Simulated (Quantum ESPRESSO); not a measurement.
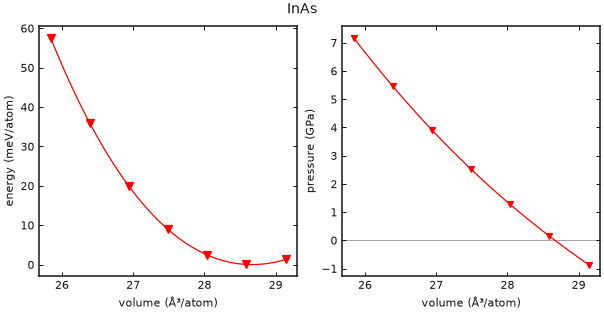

How it was computed, with Quantum ESPRESSO 7.5: plane-wave DFT, no spin polarisation; energies at scaled volumes of the given cell, shape and fractions fixed, counted from the fit's minimum, third-order Birch-Murnaghan fit. Level: PBE with rVV10.

k mesh 8×8×8; occupations Fermi–Dirac; smearing width 0.05 eV; potentials PseudoDojo 0.4.1 SR PBE standard; wave cutoff 1143 eV; density cutoff 4572 eV.

Cell as given: a = 4.268 Å, b = 4.268 Å, c = 4.268 Å, α = 60.00°, β = 60.00°, γ = 60.00°; 2 atoms.

Caption: Energy and pressure against volume for InAs, space group F-43m (No. 216).

A third-order Birch–Murnaghan fit gives V0 = 28.67 Å³/atom, B0 = 54.6 GPa and B′ = 4.6. The energy is 57.58 meV/atom at volume 25.84 Å³/atom and 1.28 meV/atom at 29.14 Å³/atom; the lowest computed point is at volume 28.59 Å³/atom (0.04 meV/atom), and no other minimum shows. The pressure falls from 7.18 GPa at volume 25.84 Å³/atom to −0.86 GPa at 29.14 Å³/atom, and changes sign near 28.67 Å³/atom.

Note: rvv10 parameter b fitted to another functional.

Input of the run:
```
&CONTROL
  calculation = 'scf'
  prefix = 'pwscf'
  outdir = './tmp'
  pseudo_dir = './pseudo'
  tprnfor = .true.
  tstress = .true.
  disk_io = 'nowf'
/
&SYSTEM
  ibrav = 0
  nat = 2
  ntyp = 2
  ecutwfc = 84
  nbnd = 21
  input_dft = 'sla+pw+pbx+pbc+vv10'
  occupations = 'smearing'
  smearing = 'fd'
  degauss = 0.00367493
/
&ELECTRONS
  conv_thr = 4d-10
  electron_maxstep = 120
  mixing_beta = 0.5
/
ATOMIC_SPECIES
In   114.8180 In.upf
As    74.9216 As.upf
CELL_PARAMETERS angstrom
   0.0000000000    3.0180000000    3.0180000000
   3.0180000000    0.0000000000    3.0180000000
   3.0180000000    3.0180000000    0.0000000000
ATOMIC_POSITIONS crystal
In     0.0000000000    0.0000000000    0.0000000000
As     0.7500000000    0.7500000000    0.7500000000
K_POINTS automatic
8 8 8 0 0 0
```

Run as:
```bash
OMP_NUM_THREADS=1 pw.x -in pw.in > pw.out
```

Run time: the Quantum ESPRESSO run behind this (2 atoms in its input) took 2.3 min on one thread of AMD EPYC 9B45 (Zen 5). The host was shared with other jobs.
